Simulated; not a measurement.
System: TiRh, space group P4/mmm (No. 123).

Starting cell:
```
CELL_PARAMETERS angstrom
2.90189 0.00000 0.00000
0.00000 2.90189 0.00000
0.00000 0.00000 3.34515
ATOMIC_POSITIONS crystal
Ti 0.50000 0.50000 0.50000
Rh 0.00000 0.00000 0.00000
```

How it was computed, with an electronic-structure code: mode Grüneisen parameters, minus d ln(frequency) over d ln(volume), from cells at 0.98 and 1.02 times the rest volume with shape and atoms relaxed, modes matched by rank; plane waves with PAW datasets, Γ-centred k mesh. Level: LDA, no spin polarisation.

wave cutoff 420 eV; k mesh 14×14×12; occupations Fermi–Dirac; smearing width 0.15 eV; phonon method linear response; q mesh 1×1×1.

Describe the result: the mode Grüneisen parameters against frequency.

They run from 2.76 to 3.09; none is negative, so every mode shown stiffens under compression.

| at | frequency (cm⁻¹) | γ |
| --- | --- | --- |
| (0 0 0) | 187.9 | 2.76 |
| (0 0 0) | 187.9 | 2.76 |
| (0 0 0) | 203.0 | 3.09 |

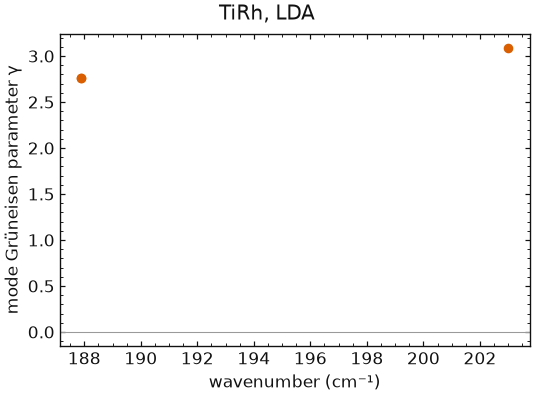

Caveats: bands taken in; metal sensitive to the k mesh.

Wall time of the runs: LDA cell relaxation (2 atoms), 30 s; LDA fixed-volume relaxation (2 runs, 2 atoms), 33 to 34 s each; LDA phonon run (3 runs), 99 s to 1.8 min each. They ran on one thread of Arm Neoverse V1. Each time covers all that its run computed. The hosts were shared, so the times are rough. The program was a development build.
